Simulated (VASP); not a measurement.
# Ru: one change and its effect

System: Ru (2 atoms in the cell).
Method of run 1: Kohn-Sham DFT of a periodic cell, SCAN, VASP PAW PBE potentials, recommended, no spin polarisation (VASP 6.6.1).

The structure derives from an entry of the Crystallography Open Database. 

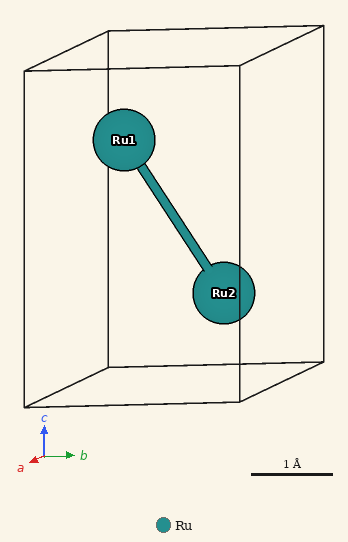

The starting structure (ball-and-stick view of the cell of the calculation, seen slightly off an axis; atoms are numbered from 1 in the order of the input). Near neighbours in the crystal (not all of them lie inside the picture): Ru has 12 Ru at 2.65 to 2.71 Å.

### INCAR, run 1
```
SYSTEM = Ru
ALGO     = Normal         ! electronic algorithm
EDIFF    = 1E-7           ! SCF threshold, eV
EDIFFG   = -0.005         ! ionic threshold
ENCUT    = 600            ! plane-wave cutoff, eV
IBRION   = 2              ! ionic algorithm
ISIF     = 3              ! what is computed and relaxed
ISMEAR   = -1             ! smearing method
LASPH    = .TRUE.         ! aspherical terms in the spheres
LCHARG   = .FALSE.        ! write CHGCAR
LMIXTAU  = .TRUE.       
LREAL    = .FALSE.        ! projectors in reciprocal space
LWAVE    = .FALSE.        ! write WAVECAR
METAGGA  = SCAN           ! meta-GGA
NELM     = 60             ! most SCF steps
NSW      = 60             ! ionic steps
PREC     = Accurate       ! precision mode
SIGMA    = 0.05           ! smearing width, eV
```

### KPOINTS, run 1
```
k-points
0
G
  11 11 6
  0 0 0
```

### POSCAR, run 1
```
Ru
1.0
    2.7058000000      0.0000000000      0.0000000000
   -1.3529000000      2.3432915376      0.0000000000
    0.0000000000      0.0000000000      4.2819000000
Ru
2
Direct
    0.6666666667      0.3333333333      0.7500000000
    0.3333333333      0.6666666667      0.2500000000
```

Launched with:
```bash
cat potpaw_PBE.64/Ru_pv/POTCAR > POTCAR
mpirun -np 1 vasp_std > vasp.out
```

Hardware: 1 thread of Intel Xeon (Sapphire Rapids), 128 GiB of memory available, shared host.

### OSZICAR and lines of OUTCAR (run 1)
```
N       E                     dE             d eps       ncg     rms          rms(c)
DAV:   1     0.259353786783E+03    0.25935E+03   -0.19888E+04  2304   0.197E+03
DAV:   2    -0.721851005438E+02   -0.33154E+03   -0.32577E+03  2464   0.538E+02
DAV:   3    -0.800391923004E+02   -0.78541E+01   -0.75991E+01  2472   0.880E+01
DAV:   4    -0.801247535411E+02   -0.85561E-01   -0.85304E-01  2722   0.793E+00
DAV:   5    -0.801258584734E+02   -0.11049E-02   -0.11049E-02  2508   0.892E-01    0.241E+01
DAV:   6    -0.703004266282E+02    0.98254E+01   -0.14063E+01  2314   0.428E+01    0.147E+00
DAV:   7    -0.690647854875E+02    0.12356E+01   -0.40766E-01  2342   0.748E+00    0.795E-01
[...]
DAV:   3    -0.696497210458E+02    0.18480E-04   -0.26155E-05  2340   0.571E-02    0.913E-03
DAV:   4    -0.696496781833E+02    0.42862E-04   -0.12423E-05  2322   0.349E-02    0.838E-03
DAV:   5    -0.696496575605E+02    0.20623E-04   -0.29838E-06  2324   0.206E-02    0.190E-03
DAV:   6    -0.696496577961E+02   -0.23556E-06   -0.47492E-07  2342   0.806E-03    0.103E-03
DAV:   7    -0.696496536812E+02    0.41149E-05   -0.34447E-07  2282   0.724E-03    0.387E-04
DAV:   8    -0.696496554595E+02   -0.17782E-05   -0.72975E-08  1170   0.280E-03    0.177E-04
DAV:   9    -0.696496547659E+02    0.69359E-06   -0.11152E-08  1168   0.113E-03    0.519E-05
DAV:  10    -0.696496550125E+02   -0.24664E-06   -0.13818E-09  1170   0.253E-04    0.431E-05
DAV:  11    -0.696496549767E+02    0.35845E-07   -0.48192E-10  1166   0.142E-04
  10 F= -.69649655E+02 E0= -.69642379E+02  d E =0.265330E-04
[... from OUTCAR:]
  free energy    TOTEN  =       -69.64965498 eV
  energy without entropy =      -69.63510326  energy(sigma->0) =      -69.64237912
 E-fermi :  12.8243     XC(G=0): -15.8080     alpha+bet :-20.3145
  free  energy   TOTEN  =       -69.6496549767 eV
  energy  without entropy=      -69.6351032574  energy(sigma->0) =      -69.64237912
```

Run 2 used a changed input.

### The two runs side by side

| quantity | run 1 | run 2 |
| --- | --- | --- |
| outcome | converged | converged |
| free energy per atom (eV) | −34.8248 | −34.9953 |
| energy per atom, smearing taken to zero (eV) | −34.8212 | −34.9917 |
| gap on the mesh (eV) | 0.00 | 0.00 |
| pressure (GPa) | 0.00 | 0.00 |
| volume per atom (Å³) | 13.38 | 13.31 |
| largest force (eV/Å) | 0.000 | 0.000 |
| SCF iterations | 140 | 131 |
| irreducible k-points | 64 | 64 |

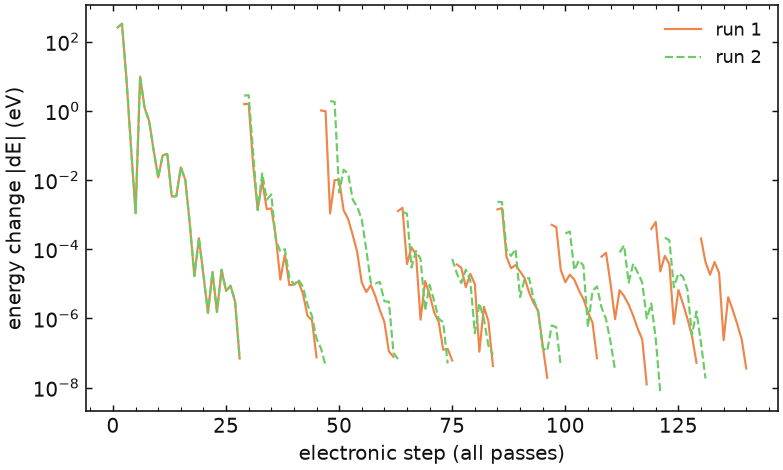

Convergence of the two runs: energy change |dE| against the electronic step. A break in a curve parts two SCF passes. Run 1 takes 140 steps in all, and run 2 takes 131.

What was changed in the input?

The change (lines with − go, lines with + come):
```diff
+IVDW     = 11             ! dispersion correction
```

The total energies belong to different models, so their difference says nothing on which is more stable or more accurate. The volume per atom goes from 13.38 to 13.31 Å³. The SCF takes 131 iterations over all geometry steps against 140.

### OSZICAR and lines of OUTCAR (run 2)
```
N       E                     dE             d eps       ncg     rms          rms(c)
DAV:   1     0.259353786783E+03    0.25935E+03   -0.19888E+04  2304   0.197E+03
DAV:   2    -0.721851005438E+02   -0.33154E+03   -0.32577E+03  2464   0.538E+02
DAV:   3    -0.800391923004E+02   -0.78541E+01   -0.75991E+01  2472   0.880E+01
DAV:   4    -0.801247535411E+02   -0.85561E-01   -0.85304E-01  2722   0.793E+00
DAV:   5    -0.801258584734E+02   -0.11049E-02   -0.11049E-02  2508   0.892E-01    0.241E+01
DAV:   6    -0.703004266282E+02    0.98254E+01   -0.14063E+01  2314   0.428E+01    0.147E+00
DAV:   7    -0.690647854875E+02    0.12356E+01   -0.40766E-01  2342   0.748E+00    0.795E-01
[...]
DAV:   2    -0.696493559562E+02    0.18332E-03   -0.24076E-04  2332   0.163E-01    0.201E-02
DAV:   3    -0.696493639073E+02   -0.79511E-05   -0.26036E-05  2370   0.521E-02    0.763E-03
DAV:   4    -0.696493839527E+02   -0.20045E-04   -0.75278E-06  2522   0.248E-02    0.448E-03
DAV:   5    -0.696494002249E+02   -0.16272E-04   -0.32137E-06  2376   0.188E-02    0.191E-03
DAV:   6    -0.696494069171E+02   -0.66922E-05   -0.75762E-07  2378   0.103E-02    0.110E-03
DAV:   7    -0.696494065839E+02    0.33318E-06   -0.44314E-07  2372   0.721E-03    0.384E-04
DAV:   8    -0.696494049971E+02    0.15868E-05   -0.58287E-08  1204   0.270E-03    0.145E-04
DAV:   9    -0.696494051891E+02   -0.19203E-06   -0.61823E-09  1170   0.947E-04    0.773E-05
DAV:  10    -0.696494052074E+02   -0.18289E-07   -0.12390E-09  1170   0.366E-04
   9 F= -.69990543E+02 E0= -.69983303E+02  d E =-.304571E-04
[... from OUTCAR:]
  energy without entropy =      -69.63492573  energy(sigma->0) =      -69.64216547
 E-fermi :  12.9183     XC(G=0): -15.8458     alpha+bet :-20.4183
  external pressure =       -0.01 kB  Pullay stress =        0.00 kB
  free  energy   TOTEN  =       -69.9905425662 eV
  energy  without entropy=      -69.9760630880  energy(sigma->0) =      -69.98330283
```

Wall-clock times with 2 atoms in the input: SCAN+D3 cell relaxation, 10 min; SCAN cell relaxation, 11 min. They ran on one MPI rank of Intel Xeon Platinum 8488C (Sapphire Rapids). The times give a sense of scale, and aren't a controlled comparison. The machines were shared, so the times are rough.
